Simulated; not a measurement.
## Geometry relaxation of SiO2 (part 1 of 2)

SiO2 (C222₁, 12 atoms in the cell), computed with DFT r2SCAN, scalar-relativistic, plane waves, PAW.

The structure derives from a Materials Project entry. The run did not end well. It belongs to a series of runs on one base structure; here: uniaxial strain along a, b, c and atoms relaxed: -1.5 %.

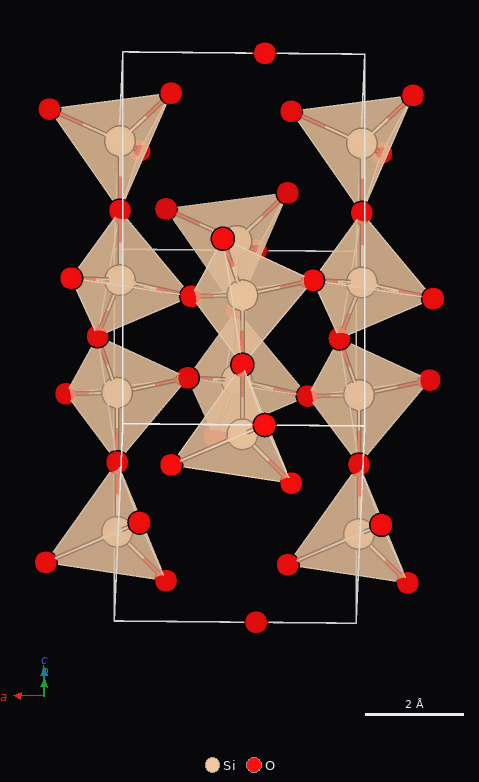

*The structure as given in the input (polyhedral view of the cell 2 times as large as that of the calculation, set on its symmetry axes, seen at an oblique angle; polyhedra are completed across the faces of the cell). An atom can appear more than once, as a periodic image.*

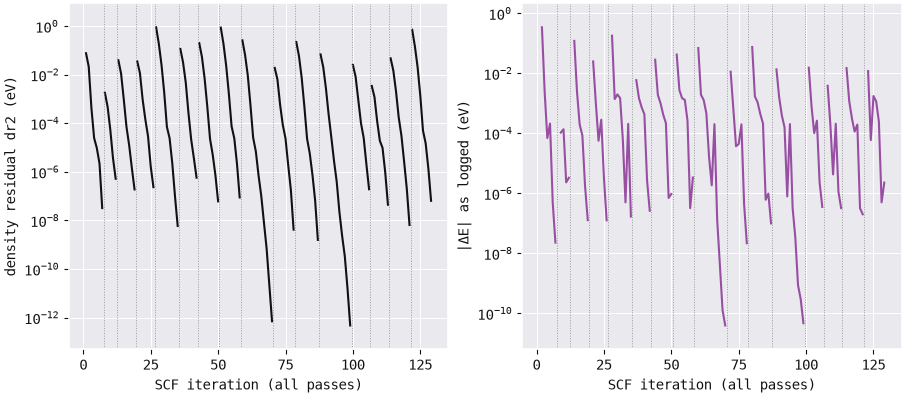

*Convergence of the self-consistent field: density residual dr2 and size of the energy change against the SCF iteration. Dotted lines part the SCF passes that the log prints in full.*

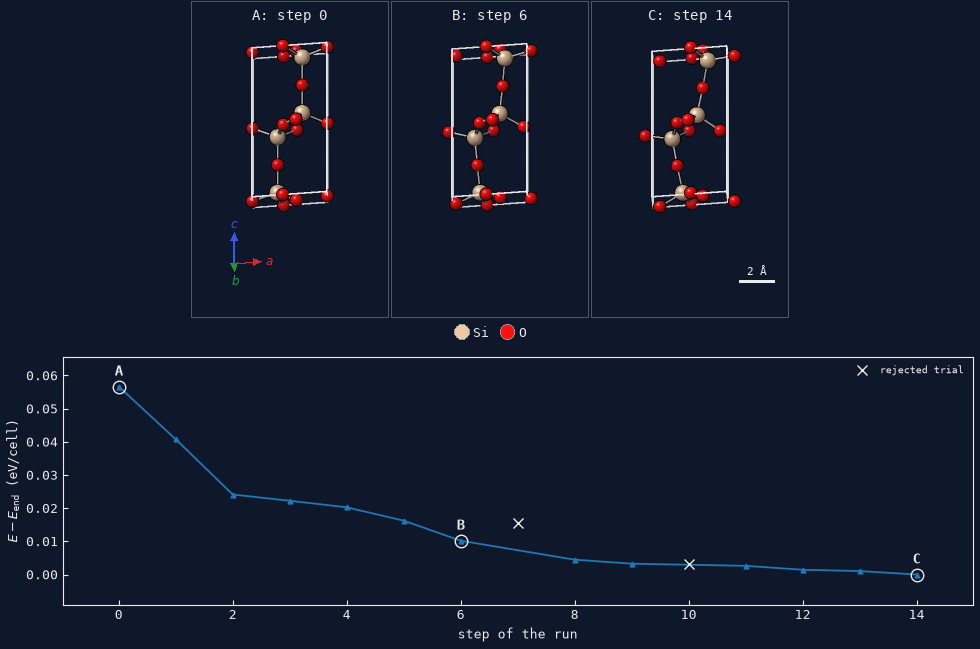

*Frames of the relaxation (ball-and-stick view of the cell of the calculation, seen at an oblique angle) above the curves, on which the letters mark them (the first geometry is step 0 here and step 1 in the log).*

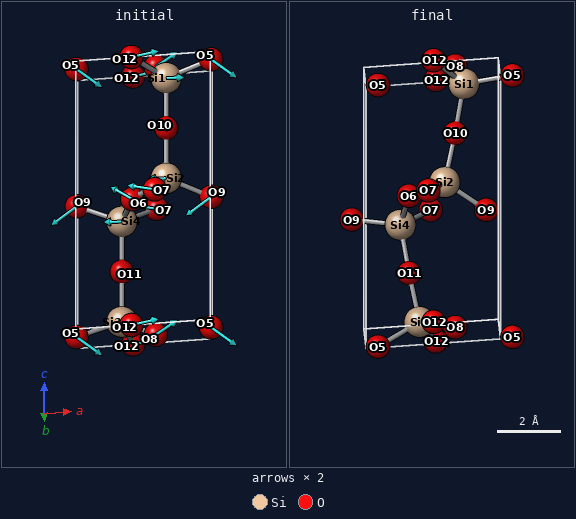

*Before (left) and after (right) the relaxation, at one scale (ball-and-stick view of the cell of the calculation, seen at an oblique angle). The teal arrows give the displacements (without the part carried along by the change of the cell), magnified 2 times.*

The run was cut off at its time limit before the relaxation converged, so the last structure is only a point on the way. The largest moves relative to the cell, 0.53 Å, are those of O5 and O9. By element the largest moves are O 0.53 Å, Si 0.32 Å. The volume changes by −1.4 %, with a stays at 4.961 Å, b 5.032 → 5.082 Å (+1.0 %), c 8.597 → 8.393 Å (−2.4 %). Distances before and after: Si1–O5 1.592 → 1.613 Å, Si2–O9 1.604 → 1.615 Å, Si1–O8 1.604 → 1.614 Å, Si1–O12 1.615 → 1.607 Å. Among the angles that change: Si1–O12–Si3 149.1° → 159.3°, Si3–O11–Si4 180.0° → 174.2°, Si2–O9–Si4 148.3° → 142.6°. The space group (tolerance 0.01 Å) goes from C222_1 (No. 20) to P2_1 (No. 4). The energy falls by 56.7 meV per cell of the calculation in 14 geometry steps. The largest force component goes from 0.43 to 0.023 eV/Å. Pressure: 1.28 GPa at the start and −0.03 GPa at the end. The line search rejected the trial steps at points 7, 10 (counted from 0) and went back. (Atoms are counted from 1 in the order of the input.)

The input that produced these results follows, with the program's output.

**Input file**
```yaml
crystal:
  lattice:
    - [4.960534219, 0.0, 0.0]
    - [-2.4802671095, 4.3777243222, 0.0]
    - [0.0, 0.0, 8.5971969059]
  atoms:
    - { symbol: Si, position: [0.6666666667, 0.3333333333, 0.9370460701] }
    - { symbol: Si, position: [0.6666666667, 0.3333333333, 0.5629539299] }
    - { symbol: Si, position: [0.3333333333, 0.6666666667, 0.0629539299] }
    - { symbol: Si, position: [0.3333333333, 0.6666666667, 0.4370460701] }
    - { symbol: O, position: [0.0, 0.4133082063, 0.0] }
    - { symbol: O, position: [0.4133082063, 0.4133082063, 0.5] }
    - { symbol: O, position: [0.5866917937, 0.0, 0.5] }
    - { symbol: O, position: [0.5866917937, 0.5866917937, 0.0] }
    - { symbol: O, position: [0.0, 0.5866917937, 0.5] }
    - { symbol: O, position: [0.6666666667, 0.3333333333, 0.75] }
    - { symbol: O, position: [0.3333333333, 0.6666666667, 0.25] }
    - { symbol: O, position: [0.4133082063, 0.0, 0.0] }
basis:
  ecutwfc: 500
kpoints:
  mp_grid: { grid: [6, 6, 4] }
hamiltonian:
  xc: r2scan
scf:
  occupations: { method: gaussian, width: 0.02 }
output:
  forces: true
  stress: true
  eigenvalues: true
relax:
  adjacent_minimum: "off"
  f_tol: 0.008
  max_steps: 40
  cell: { stress_tol: 0.015, fix: [a, angles] }
```

Launch command:
```bash
dft run input.yaml --threads 2 --pin off --max-ram 5120MiB --backend cpu --events-out ev --progress --plain --runs-dir out
```

**Output**
```
Warning: crystal.symmetry: narrowed to the stabiliser of the fixed cell quantities (relax.cell.fix) — unitary ops 4 → 2. The narrowing is safe, since a smaller group never makes results wrong: the run goes on under it, on as many k-points as the starting group would need, or more. Excluded: 2 operations that would move a fixed cell quantity at a test strain (relax.cell.fix fixes a, alpha, beta, gamma). The cell can leave their symmetry as it relaxes.
Engine: dft, aarch64-unknown-linux-gnu
Pseudopotentials: kind: paw
Pseudopotential: Si, paw, valence charge 4, recommended cutoff 500 eV (meta_gga), Si.paw
Pseudopotential: O, paw, valence charge 6, recommended cutoff 500 eV (meta_gga), O.paw
Functional definition: r2SCAN
  parameter k0 = 0.174
  parameter k1 = 0.065
  parameter a1 = 4.9479
  exchange = r2scan_x(k0 = k0, k1 = k1, a1 = a1)
  correlation = r2scan_c
Crystal: 12 atoms, lattice volume = 186.695 Å³
Basis set: ecut = 500 eV, 4733 PW (Γ), exchange–correlation on 160×160×256 points (64 copies of the dense FFT grid, shifted against one another)
Bands: 44, of which v1, the nominal top of the filled ones, is band 32 counted from 1 (31 counted from 0)
Symmetry: 2 space group operations
k-points: 60 of 144 (time reversal used)
Non-local potential: Si, projectors of the file, l = 0: 2, l = 1: 2, l = 2: 2
Non-local potential: O, projectors of the file, l = 0: 2, l = 1: 2, l = 2: 1
PAW form: soft (Blöchl's): semilocal exchange-correlation on the pseudo side does not see the compensation charge
PAW frozen core: Si, regenerated for the run's functional (the file was generated under x = pbe(κ = 0.804, μ = 0.2195149727645171), c = pbe(β = 0.06672455060314922))
PAW frozen core: O, regenerated for the run's functional (the file was generated under x = pbe(κ = 0.804, μ = 0.2195149727645171), c = pbe(β = 0.06672455060314922))
PAW one-centre angular grid: Si, 302 points (default); XC on 160 Gauss nodes
PAW one-centre angular grid: O, 302 points (default); XC on 160 Gauss nodes
Initial density: superposition of atomic densities (neutral atoms: chi_scale 0, normalization atom), corrected by the library's trained network
Initial wavefunctions: pseudopotential atomic-orbital guess
Functional: x = r2scan, c = r2scan; τ floored in thin density (d = 2e-4 eV/Å³)
SCF iter   1: F=—  HF=-7119.851669 eV  |F-HF|=—  |Δ(HF+E_count)|=         —  Δρ=6.50e-3  dr2=7.64e-2  dr2_τ=1.08e0  ethr=1.77e-3  ⟨swp⟩=7.7  Hψ=14119  notcnv=0  defer=35
preconditioner: auto → Resta (q_TF=auto, 2.282 Å⁻¹)  ε∞=2.5  [insulator: Δε(μ)=6.258 eV  Ē_g=17.859 eV  σ=0.020 eV  W_gap=1.00  n_scr=36 (ndim 8)  ℏωp=21.7 eV  f_vac=0.280  D(μ)=0.00/eV (n_scr^D=0)  ε∞_Penn≈2.5]
SCF iter   2: F=—  HF=-7120.192368 eV  |F-HF|=—  |Δ(HF+E_count)|=   3.41e-1  Δρ=4.24e-3  dr2=2.13e-2  dr2_τ=1.77e-3  ethr=1.19e-4  ⟨swp⟩=3.5  Hψ=6042  notcnv=0  defer=261
SCF iter   3: F=—  HF=-7120.189878 eV  |F-HF|=—  |Δ(HF+E_count)|=   2.49e-3  Δρ=5.02e-4  dr2=4.19e-4  dr2_τ=1.94e-4  ethr=3.32e-5  ⟨swp⟩=2.0  Hψ=4280  notcnv=0  defer=261
SCF iter   4: F=—  HF=-7120.189948 eV  |F-HF|=—  |Δ(HF+E_count)|=   6.90e-5  Δρ=1.67e-4  dr2=2.47e-5  dr2_τ=3.19e-6  ethr=6.55e-7  ⟨swp⟩=2.1  Hψ=4211  notcnv=0  defer=261
SCF iter   5: F=—  HF=-7120.190157 eV  |F-HF|=—  |Δ(HF+E_count)|=   2.10e-4  Δρ=7.97e-5  dr2=9.54e-6  dr2_τ=8.81e-7  ethr=3.86e-8  ⟨swp⟩=2.0  Hψ=4275  notcnv=0  defer=261
SCF iter   6: F=—  HF=-7120.190157 eV  |F-HF|=—  |Δ(HF+E_count)|=   4.93e-7  Δρ=3.51e-5  dr2=2.19e-6  dr2_τ=4.71e-8  ethr=1.49e-8  ⟨swp⟩=2.0  Hψ=3516  notcnv=0  defer=261
SCF iter   7: F=-7120.190157 eV  HF=-7120.190157 eV  |F-HF|=2.95e-8  |Δ(HF+E_count)|=   2.27e-8  Δρ=4.53e-6  dr2=3.21e-8  dr2_τ=2.25e-9  ethr=1.56e-10  ⟨swp⟩=12.2  Hψ=14941  notcnv=0
SCF 1 converged in 7 iterations: F = -7120.190157 eV  dr2 = 3.21e-8
  greatest PAW one-centre occupation: 0.871 electrons in one spin orbital (limit 2), on the O atom at site 7 (counted from 0), in its partial waves of l = 0
relax step   1: F+E_penalty+E_count = -7120.19015699 eV  Δ(F+E_penalty+E_count) = +0.000e0 eV  max|allowed force component| = 4.347e-1 eV/Å  Δτ_max = 0.0000 Å  P = +1.282 GPa  Ω = 186.695 Å³  fix = [a, alpha, beta, gamma]  reactions: a +4.705 GPa; gamma +0.013 GPa/rad  (7 SCF iters, dr2 threshold 1.00e-7 eV, accepted)
Crystal: 12 atoms, lattice volume = 186.690 Å³
Initial density: handed on by an earlier stage of this run
Initial wavefunctions: those handed on with the density
iter 1 solved again at ethr=2.88e-6 eV; its pass at ethr=3.10e-3 eV (dr2=1.84e-3 eV) is discarded
SCF iter   1: F=—  HF=-7120.206020 eV  |F-HF|=—  |Δ(HF+E_count)|=         —  Δρ=1.20e-3  dr2=1.79e-3  dr2_τ=1.20e-2  ethr=2.88e-6  ⟨swp⟩=3.3  Hψ=11434  notcnv=0
preconditioner: auto → Resta (q_TF=auto, 2.282 Å⁻¹)  ε∞=2.5  [insulator: Δε(μ)=6.206 eV  Ē_g=17.770 eV  σ=0.020 eV  W_gap=1.00  n_scr=36 (ndim 8)  ℏωp=21.7 eV  f_vac=0.281  D(μ)=0.00/eV (n_scr^D=0)  ε∞_Penn≈2.5]
SCF iter   2: F=—  HF=-7120.205915 eV  |F-HF|=—  |Δ(HF+E_count)|=   1.05e-4  Δρ=5.95e-4  dr2=4.82e-4  dr2_τ=2.78e-5  ethr=2.80e-6  ⟨swp⟩=2.8  Hψ=5237  notcnv=0
SCF iter   3: F=—  HF=-7120.206050 eV  |F-HF|=—  |Δ(HF+E_count)|=   1.36e-4  Δρ=2.20e-4  dr2=5.42e-5  dr2_τ=1.19e-5  ethr=7.53e-7  ⟨swp⟩=2.0  Hψ=4174  notcnv=0
SCF iter   4: F=—  HF=-7120.206048 eV  |F-HF|=—  |Δ(HF+E_count)|=   2.31e-6  Δρ=5.86e-5  dr2=3.65e-6  dr2_τ=2.85e-7  ethr=8.47e-8  ⟨swp⟩=2.0  Hψ=4038  notcnv=0
SCF iter   5: F=-7120.206051 eV  HF=-7120.206051 eV  |F-HF|=1.03e-7  |Δ(HF+E_count)|=   3.28e-6  Δρ=1.79e-5  dr2=5.16e-7  dr2_τ=6.68e-8  ethr=1.87e-9  ⟨swp⟩=8.4  Hψ=14345  notcnv=0
SCF 2 converged in 5 iterations: F = -7120.206051 eV  dr2 = 5.16e-7
[... from here on the iterations of each SCF are left out, up to the last one ...]
relax step   2: F+E_penalty+E_count = -7120.20605131 eV  Δ(F+E_penalty+E_count) = -1.589e-2 eV  max|allowed force component| = 2.752e-1 eV/Å  Δτ_max = 0.0069 Å  P = +1.077 GPa  Ω = 186.690 Å³  energy of the carried Pulay correction = +1.813e-6 eV  fix = [a, alpha, beta, gamma]  reactions: a +3.688 GPa; gamma -0.030 GPa/rad  (5 SCF iters, dr2 threshold 1.20e-6 eV, accepted)
Crystal: 12 atoms, lattice volume = 184.510 Å³
Basis set: ecut = 500 eV, 4681 PW (Γ), exchange–correlation on 160×160×256 points (64 copies of the dense FFT grid, shifted against one another)
preconditioner: auto → Resta (q_TF=auto, 2.287 Å⁻¹)  ε∞=2.5  [insulator: Δε(μ)=6.212 eV  Ē_g=17.763 eV  σ=0.020 eV  W_gap=1.00  n_scr=36 (ndim 8)  ℏωp=21.9 eV  f_vac=0.270  D(μ)=0.00/eV (n_scr^D=0)  ε∞_Penn≈2.5]
SCF 3 converged in 7 iterations: F = -7120.222699 eV  dr2 = 1.88e-7
relax step   3: F+E_penalty+E_count = -7120.22269876 eV  Δ(F+E_penalty+E_count) = -1.665e-2 eV  max|allowed force component| = 1.224e-2 eV/Å  Δτ_max = 0.0492 Å  P = +0.432 GPa  Ω = 184.510 Å³  energy of the carried Pulay correction = +7.252e-4 eV  fix = [a, alpha, beta, gamma]  reactions: a +0.948 GPa; gamma +0.256 GPa/rad  (7 SCF iters, dr2 threshold 1.20e-6 eV, accepted)
Crystal: 12 atoms, lattice volume = 185.057 Å³
Basis set: ecut = 500 eV, 4697 PW (Γ), exchange–correlation on 160×160×256 points (64 copies of the dense FFT grid, shifted against one another)
preconditioner: auto → Resta (q_TF=auto, 2.286 Å⁻¹)  ε∞=2.5  [insulator: Δε(μ)=6.178 eV  Ē_g=17.725 eV  σ=0.020 eV  W_gap=1.00  n_scr=36 (ndim 8)  ℏωp=21.8 eV  f_vac=0.274  D(μ)=0.00/eV (n_scr^D=0)  ε∞_Penn≈2.5]
SCF 4 converged in 7 iterations: F = -7120.224576 eV  dr2 = 2.33e-7
relax step   4: F+E_penalty+E_count = -7120.22457560 eV  Δ(F+E_penalty+E_count) = -1.877e-3 eV  max|allowed force component| = 1.852e-2 eV/Å  Δτ_max = 0.0434 Å  P = +0.308 GPa  Ω = 185.057 Å³  energy of the carried Pulay correction = +5.430e-4 eV  fix = [a, alpha, beta, gamma]  reactions: a +0.909 GPa; gamma +0.218 GPa/rad  (7 SCF iters, dr2 threshold 2.89e-7 eV, accepted)
Crystal: 12 atoms, lattice volume = 186.589 Å³
Basis set: ecut = 500 eV, 4741 PW (Γ), exchange–correlation on 160×160×256 points (64 copies of the dense FFT grid, shifted against one another)
preconditioner: auto → Resta (q_TF=auto, 2.283 Å⁻¹)  ε∞=2.5  [insulator: Δε(μ)=5.978 eV  Ē_g=17.526 eV  σ=0.020 eV  W_gap=1.00  n_scr=36 (ndim 8)  ℏωp=21.7 eV  f_vac=0.278  D(μ)=0.00/eV (n_scr^D=0)  ε∞_Penn≈2.5]
SCF 5 converged in 9 iterations: F = -7120.226554 eV  dr2 = 5.90e-9
relax step   5: F+E_penalty+E_count = -7120.22655447 eV  Δ(F+E_penalty+E_count) = -1.979e-3 eV  max|allowed force component| = 1.181e-1 eV/Å  Δτ_max = 0.1975 Å  P = -1.191 GPa  Ω = 186.589 Å³  energy of the carried Pulay correction = +3.505e-5 eV  fix = [a, alpha, beta, gamma]  reactions: a -0.789 GPa; gamma +0.403 GPa/rad  (9 SCF iters, dr2 threshold 2.14e-8 eV, accepted)
Crystal: 12 atoms, lattice volume = 185.620 Å³
Basis set: ecut = 500 eV, 4713 PW (Γ), exchange–correlation on 160×160×256 points (64 copies of the dense FFT grid, shifted against one another)
preconditioner: auto → Resta (q_TF=auto, 2.285 Å⁻¹)  ε∞=2.5  [insulator: Δε(μ)=6.192 eV  Ē_g=17.728 eV  σ=0.020 eV  W_gap=1.00  n_scr=36 (ndim 8)  ℏωp=21.8 eV  f_vac=0.273  D(μ)=0.00/eV (n_scr^D=0)  ε∞_Penn≈2.5]
SCF 6 converged in 7 iterations: F = -7120.230580 eV  dr2 = 5.74e-7
relax step   6: F+E_penalty+E_count = -7120.23058020 eV  Δ(F+E_penalty+E_count) = -4.026e-3 eV  max|allowed force component| = 2.669e-2 eV/Å  Δτ_max = 0.0763 Å  P = +0.229 GPa  Ω = 185.620 Å³  energy of the carried Pulay correction = +3.559e-4 eV  fix = [a, alpha, beta, gamma]  reactions: a +0.818 GPa; gamma +0.121 GPa/rad  (7 SCF iters, dr2 threshold 1.20e-6 eV, accepted)
Crystal: 12 atoms, lattice volume = 185.576 Å³
Basis set: ecut = 500 eV, 4693 PW (Γ), exchange–correlation on 160×160×256 points (64 copies of the dense FFT grid, shifted against one another)
preconditioner: auto → Resta (q_TF=auto, 2.285 Å⁻¹)  ε∞=2.5  [insulator: Δε(μ)=6.124 eV  Ē_g=17.680 eV  σ=0.020 eV  W_gap=1.00  n_scr=36 (ndim 8)  ℏωp=21.8 eV  f_vac=0.275  D(μ)=0.00/eV (n_scr^D=0)  ε∞_Penn≈2.5]
SCF 7 converged in 8 iterations: F = -7120.236622 eV  dr2 = 6.07e-8
relax step   7: F+E_penalty+E_count = -7120.23662154 eV  Δ(F+E_penalty+E_count) = -6.041e-3 eV  max|allowed force component| = 5.568e-2 eV/Å  Δτ_max = 0.0983 Å  P = -0.080 GPa  Ω = 185.576 Å³  energy of the carried Pulay correction = +3.704e-4 eV  fix = [a, alpha, beta, gamma]  reactions: a +0.323 GPa; gamma +0.107 GPa/rad  (8 SCF iters, dr2 threshold 7.23e-8 eV, accepted)
Crystal: 12 atoms, lattice volume = 184.987 Å³
Basis set: ecut = 500 eV, 4665 PW (Γ), exchange–correlation on 160×160×256 points (64 copies of the dense FFT grid, shifted against one another)
preconditioner: auto → Resta (q_TF=auto, 2.286 Å⁻¹)  ε∞=2.5  [insulator: Δε(μ)=5.966 eV  Ē_g=17.546 eV  σ=0.020 eV  W_gap=1.00  n_scr=36 (ndim 8)  ℏωp=21.8 eV  f_vac=0.269  D(μ)=0.00/eV (n_scr^D=0)  ε∞_Penn≈2.5]
SCF 8 converged in 8 iterations: F = -7120.231246 eV  dr2 = 8.79e-8
relax step   8: F+E_penalty+E_count = -7120.23124629 eV  Δ(F+E_penalty+E_count) = +5.375e-3 eV  max|allowed force component| = 1.624e-1 eV/Å  Δτ_max = 0.1926 Å  P = -1.655 GPa  Ω = 184.987 Å³  energy of the carried Pulay correction = +5.662e-4 eV  fix = [a, alpha, beta, gamma]  (8 SCF iters, dr2 threshold 2.32e-7 eV, rejected (line search))
Crystal: 12 atoms, lattice volume = 184.553 Å³
Basis set: ecut = 500 eV, 4641 PW (Γ), exchange–correlation on 160×160×256 points (64 copies of the dense FFT grid, shifted against one another)
preconditioner: auto → Resta (q_TF=auto, 2.287 Å⁻¹)  ε∞=2.5  [insulator: Δε(μ)=6.154 eV  Ē_g=17.713 eV  σ=0.020 eV  W_gap=1.00  n_scr=36 (ndim 8)  ℏωp=21.9 eV  f_vac=0.269  D(μ)=0.00/eV (n_scr^D=0)  ε∞_Penn≈2.5]
SCF 9 converged in 12 iterations: F = -7120.242337 eV  dr2 = 7.03e-13
```

Cost: the r2SCAN cell relaxation behind this (12 atoms in its input) was stopped at its time limit after 14 min of wall time on 2 threads of Arm Neoverse V1, with a peak memory of 1.1 GiB. The host was shared with other jobs. The program was a development build.
